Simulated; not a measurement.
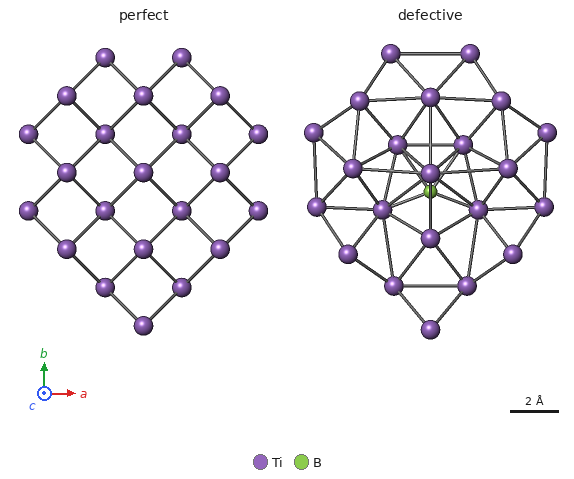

Left: perfect Ti. Right: the same region with one point defect, after relaxing the atoms in a supercell of 32 sites. A ball-and-stick model of the atoms within 6.0 Å of one point, in a slice 4.2 Å thick across the line of sight, seen along the c axis.

These are results of DFT PBE, scalar-relativistic, plane waves, PAW, not measurements. Settings: plane-wave cutoff 420 eV; k-point mesh 4 × 4 × 4; occupations gaussian; smearing width 0.1 eV; no spin polarisation. The cell is small and the k-mesh coarse, so the numbers are rough. The axes drawn are those of the host's conventional cell.

What kind of defect was made?

An extra boron atom is put between the host's atoms (an interstitial).

The charge state of the cell is 0.

How does the lattice respond?

The B atom starts at a place that has, in the undisturbed host, about 4 Ti at 1.82 Å around it and ends with 8 Ti at 2.18 to 2.43 Å. Of the host's atoms, a titanium atom moves furthest from its site, by 0.51 Å. Relaxing the atoms from the host's sites lowers the energy by 5.22 eV. At a tolerance of 0.02 Å the relaxed supercell has space group I-42m.

Wall times, where recorded: PBE single point (32 atoms), 8.9 s on 4 threads of AMD EPYC 9R45 (Zen 5); PBE relaxation (33 atoms), 15 min on 4 threads of Arm Neoverse V1. Each time covers all that its run computed. The machines were shared with other jobs. The program was a development build.
